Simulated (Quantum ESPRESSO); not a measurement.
TiAl₃: single-point calculation

The run: single-point calculation of TiAl₃ (4 atoms in the cell). Method and program: Kohn-Sham DFT of a periodic cell, PBE, SSSP 1.3 efficiency PBE, no spin polarisation (Quantum ESPRESSO 7.5).

The structure derives from a Materials Project entry.

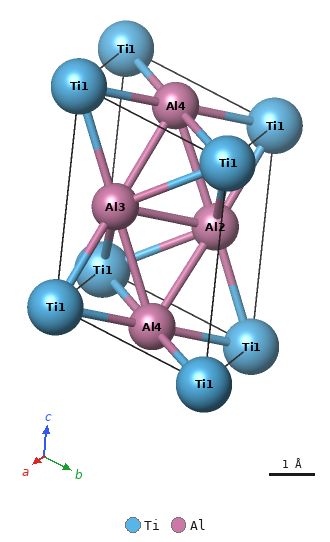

Fig. 1: The structure as given in the input (ball-and-stick view of the cell of the calculation, set on other vectors, seen slightly off an axis; atoms are numbered from 1 in the order of the input). Near neighbours in the crystal (not all of them lie inside the picture): Ti has 12 Al at 2.63 to 2.93 Å; Al has 8 Al at 2.64 to 2.91 Å and 4 Ti at 2.63 to 2.93 Å.

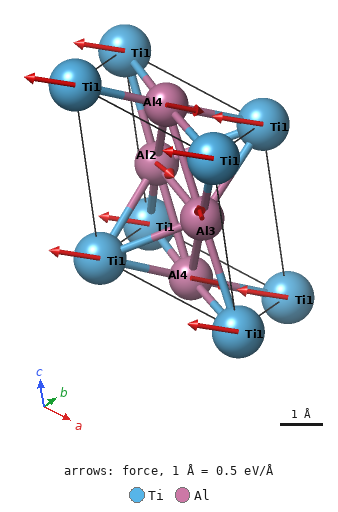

Fig. 2: Forces on the atoms as red arrows (ball-and-stick view of the cell of the calculation, set on other vectors, seen slightly off an axis; atoms are numbered from 1 in the order of the input). The largest act on Ti1 (0.63 eV/Å); Al4 (0.52 eV/Å); Al2 (0.44 eV/Å); Al3 (0.27 eV/Å). The geometry is not a stationary point of this energy.

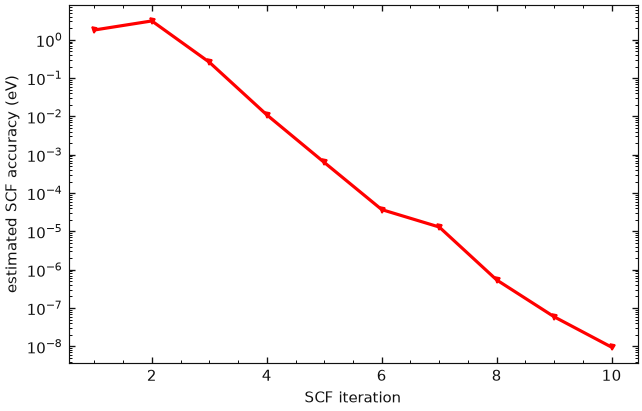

Fig. 3: Convergence of the self-consistent field: estimated SCF accuracy against the iteration. The field takes 10 iterations in all.

These pictures come from the run below.

Input:
```
&CONTROL
  calculation = 'scf'
  prefix = 'pwscf'
  outdir = './tmp'
  pseudo_dir = './pseudo'
  tprnfor = .true.
  tstress = .true.
  disk_io = 'nowf'
/
&SYSTEM
  ibrav = 0
  nat = 4
  ntyp = 2
  ecutwfc = 55
  ecutrho = 440
  nbnd = 17
  occupations = 'smearing'
  smearing = 'fd'
  degauss = 0.00367493
/
&ELECTRONS
  conv_thr = 8d-10
  electron_maxstep = 120
  mixing_beta = 0.5
/
ATOMIC_SPECIES
Ti    47.8670 ti_pbe_v1.4.uspp.F.UPF
Al    26.9815 Al.pbe-n-kjpaw_psl.1.0.0.UPF
CELL_PARAMETERS angstrom
  -1.9111067713    1.9111067713    4.2806687947
   1.9111067713   -1.9111067713    4.2806687947
   1.9111067713    1.9111067713   -4.2806687947
ATOMIC_POSITIONS crystal
Ti    -0.0096190000    0.0003760000   -0.0047860000
Al     0.2566370000    0.7534730000    0.5188220000
Al     0.7460380000    0.2426830000    0.4969250000
Al     0.5028580000    0.4875310000    0.0001400000
K_POINTS automatic
10 10 10 0 0 0
```

Run as:
```bash
OMP_NUM_THREADS=1 mpirun -n 2 pw.x -nk 2 -in pw.in > pw.out
```

Log:
```
This program is part of the open-source Quantum ESPRESSO suite
     for quantum simulation of materials; please cite
         "P. Giannozzi et al., J. Phys.:Condens. Matter 21 395502 (2009);
         "P. Giannozzi et al., J. Phys.:Condens. Matter 29 465901 (2017);
         "P. Giannozzi et al., J. Chem. Phys. 152 154105 (2020);
          URL
     in publications or presentations arising from this work. More details at

     file Al.pbe-n-kjpaw_psl.1.0.0.UPF: wavefunction(s)  3S 3P renormalized

     K-points division:     npool     =       2
     Subspace diagonalization in iterative solution of the eigenvalue problem:
     a serial algorithm will be used

     G-vector sticks info
     --------------------
     sticks:   dense  smooth     PW     G-vecs:    dense   smooth      PW
     Sum        2881    1451    497                65787    23231    4679

     Using Slab Decomposition

     bravais-lattice index     =            0
     lattice parameter (alat)  =       9.5667  a.u.
     unit-cell volume          =     422.0249 (a.u.)^3
     number of atoms/cell      =            4
     number of atomic types    =            2
     number of electrons       =        21.00
     number of Kohn-Sham states=           17
     kinetic-energy cutoff     =      55.0000  Ry
     charge density cutoff     =     440.0000  Ry
     scf convergence threshold =      8.0E-10
     mixing beta               =       0.5000
     number of iterations used =            8  plain     mixing
     Exchange-correlation= SLA  PW   PBX  PBC
                           (   1   4   3   4   0   0   0)

     celldm(1)=   9.566716  celldm(2)=   0.000000  celldm(3)=   0.000000
     celldm(4)=   0.000000  celldm(5)=   0.000000  celldm(6)=   0.000000

     crystal axes: (cart. coord. in units of alat)
               a(1) = (  -0.377503   0.377503   0.845566 )
               a(2) = (   0.377503  -0.377503   0.845566 )
               a(3) = (   0.377503   0.377503  -0.845566 )

     reciprocal axes: (cart. coord. in units 2 pi/alat)
               b(1) = (  0.000000  1.324491  0.591320 )
               b(2) = (  1.324491  0.000000  0.591320 )
               b(3) = (  1.324491  1.324491  0.000000 )

     PseudoPot. # 1 for Ti read from file:
     ti_pbe_v1.4.uspp.F.UPF
     Pseudo is Ultrasoft + core correction, Zval = 12.0
     Generated by new atomic code, or converted to UPF format
     Using radial grid of  851 points,  6 beta functions with:
                l(1) =   0
                l(2) =   0
                l(3) =   1
                l(4) =   1
                l(5) =   2
                l(6) =   2
     Q(r) pseudized with  6 coefficients,  rinner =    1.000   1.000   1.000
                                                       1.000   1.000

     PseudoPot. # 2 for Al read from file:
     Al.pbe-n-kjpaw_psl.1.0.0.UPF
     Pseudo is Projector augmented-wave + core cor, Zval =  3.0
     Generated using "atomic" code by A. Dal Corso  v.5.1
     Shape of augmentation charge: PSQ
     Using radial grid of 1135 points,  6 beta functions with:
                l(1) =   0
                l(2) =   0
                l(3) =   1
                l(4) =   1
                l(5) =   2
                l(6) =   2
     Q(r) pseudized with 0 coefficients

     atomic species   valence    mass     pseudopotential
     Ti               12.00    47.86700     Ti( 1.00)
     Al                3.00    26.98150     Al( 1.00)

     No symmetry found

   Cartesian axes

     site n.     atom                  positions (alat units)
         1        Ti     tau(   1) = (   0.0019664  -0.0055799  -0.0037687  )
         2        Al     tau(   2) = (   0.3834144   0.0082998   0.4154165  )
         3        Al     tau(   3) = (  -0.0024273   0.3776092   0.4158461  )
         4        Al     tau(   4) = (  -0.0057331   0.0058388   0.8373211  )

     number of k points=   504  Fermi-Dirac smearing, width (Ry)=  0.0037

     Number of k-points >= 100: set verbosity='high' to print them.

     Dense  grid:    65787 G-vectors     FFT dimensions: (  64,  64,  64)

     Smooth grid:    23231 G-vectors     FFT dimensions: (  45,  45,  45)

     Initial potential from superposition of free atoms

     starting charge      19.9931, renormalised to      21.0000

     negative rho (up, down):  1.383E-03 0.000E+00
     Starting wfcs are   22 randomized atomic wfcs
     Checking if some PAW data can be deallocated...

     Self-consistent Calculation

     iteration #  1     ecut=    55.00 Ry     beta= 0.50
     Davidson diagonalization with overlap
     ethr =  1.00E-02,  avg # of iterations =  4.0

     Threshold (ethr) on eigenvalues was too large:
     Diagonalizing with lowered threshold

     Davidson diagonalization with overlap
     ethr =  5.72E-04,  avg # of iterations =  2.2

     negative rho (up, down):  1.278E-03 0.000E+00

     total energy              =    -237.84083520 Ry
     estimated scf accuracy    <       0.13043479 Ry

     iteration #  2     ecut=    55.00 Ry     beta= 0.50
     Davidson diagonalization with overlap
     ethr =  6.21E-04,  avg # of iterations =  3.1

     negative rho (up, down):  9.981E-04 0.000E+00

     total energy              =    -237.83041452 Ry
     estimated scf accuracy    <       0.23043914 Ry

     iteration #  3     ecut=    55.00 Ry     beta= 0.50
     Davidson diagonalization with overlap
     ethr =  6.21E-04,  avg # of iterations =  2.0

     negative rho (up, down):  8.665E-04 0.000E+00

     total energy              =    -237.87097285 Ry
     estimated scf accuracy    <       0.01931879 Ry

     iteration #  4     ecut=    55.00 Ry     beta= 0.50
     Davidson diagonalization with overlap
     ethr =  9.20E-05,  avg # of iterations =  2.6

     negative rho (up, down):  8.016E-04 0.000E+00

     total energy              =    -237.87307786 Ry
     estimated scf accuracy    <       0.00077358 Ry

     iteration #  5     ecut=    55.00 Ry     beta= 0.50
     Davidson diagonalization with overlap
     c_bands:  1 eigenvalues not converged
     c_bands:  1 eigenvalues not converged
     ethr =  3.68E-06,  avg # of iterations =  6.6

     negative rho (up, down):  7.632E-04 0.000E+00

     total energy              =    -237.87323598 Ry
     estimated scf accuracy    <       0.00004658 Ry

     iteration #  6     ecut=    55.00 Ry     beta= 0.50
     Davidson diagonalization with overlap
     ethr =  2.22E-07,  avg # of iterations =  2.3

     negative rho (up, down):  7.607E-04 0.000E+00

     total energy              =    -237.87324185 Ry
     estimated scf accuracy    <       0.00000270 Ry

     iteration #  7     ecut=    55.00 Ry     beta= 0.50
     Davidson diagonalization with overlap
     ethr =  1.29E-08,  avg # of iterations =  2.9

     negative rho (up, down):  7.601E-04 0.000E+00

     total energy              =    -237.87324262 Ry
     estimated scf accuracy    <       0.00000094 Ry

     iteration #  8     ecut=    55.00 Ry     beta= 0.50
     Davidson diagonalization with overlap
     ethr =  4.46E-09,  avg # of iterations =  1.9

     negative rho (up, down):  7.601E-04 0.000E+00

     total energy              =    -237.87324275 Ry
     estimated scf accuracy    <       0.00000004 Ry

     iteration #  9     ecut=    55.00 Ry     beta= 0.50
     Davidson diagonalization with overlap
     ethr =  1.77E-10,  avg # of iterations =  3.9

     negative rho (up, down):  7.601E-04 0.000E+00

     total energy              =    -237.87324276 Ry
     estimated scf accuracy    <          4.3E-09 Ry

     iteration # 10     ecut=    55.00 Ry     beta= 0.50
     Davidson diagonalization with overlap
     ethr =  2.06E-11,  avg # of iterations =  2.0

     negative rho (up, down):  7.601E-04 0.000E+00

     End of self-consistent calculation

     Number of k-points >= 100: set verbosity='high' to print the bands.

     the Fermi energy is     9.6748 ev

!    total energy              =    -237.87324276 Ry
     estimated scf accuracy    <          7.0E-10 Ry
     smearing contrib. (-TS)   =      -0.00099111 Ry
     internal energy E=F+TS    =    -237.87225166 Ry

     The total energy is F=E-TS. E is the sum of the following terms:
     one-electron contribution =     -60.31066378 Ry
     hartree contribution      =      38.15100437 Ry
     xc contribution           =     -26.00016973 Ry
     ewald contribution        =     -85.63465108 Ry
     one-center paw contrib.   =    -104.07777144 Ry

     convergence has been achieved in  10 iterations

     negative rho (up, down):  7.601E-04 0.000E+00

     Forces acting on atoms (cartesian axes, Ry/au):

     atom    1 type  1   force =    -0.01000956    0.02194284   -0.00487433
     atom    2 type  2   force =    -0.01127476   -0.01260983    0.00196740
     atom    3 type  2   force =     0.00811968    0.00610178    0.00198776
     atom    4 type  2   force =     0.01316464   -0.01543480    0.00091917

     Total force =     0.037616     Total SCF correction =     0.000003

     Computing stress (Cartesian axis) and pressure

     negative rho (up, down):  7.601E-04 0.000E+00
          total   stress  (Ry/bohr**3)                   (kbar)     P=       22.90
   0.00016417  -0.00000214   0.00001244           24.15       -0.31        1.83
  -0.00000214   0.00016233  -0.00001380           -0.31       23.88       -2.03
   0.00001244  -0.00001380   0.00014054            1.83       -2.03       20.67

=------------------------------------------------------------------------------=
   JOB DONE.
=------------------------------------------------------------------------------=
```

Results in brief:

```json
{"quantity": "outcome", "value": "converged"}
{"quantity": "space group (tolerance 0.01 Å)", "value": "P1 (1)"}
{"quantity": "electrons treated", "value": "21"}
{"quantity": "free energy", "value": "−3236.4303 eV"}
{"quantity": "Fermi energy", "value": "9.675 eV"}
{"quantity": "gap on the k-point mesh", "value": "none (metallic)"}
{"quantity": "pressure", "value": "2.29 GPa"}
{"quantity": "largest force (length of the vector)", "value": "0.633 eV/Å"}
{"quantity": "hardware", "value": "2 threads of Arm Neoverse V1, 24 GiB of memory available, shared host"}
{"quantity": "wall time", "value": "6.5 min (CPU time 13 min)"}
{"quantity": "peak memory", "value": "0.72 GiB"}
```

Notes:

Notes on the run: negative rho.
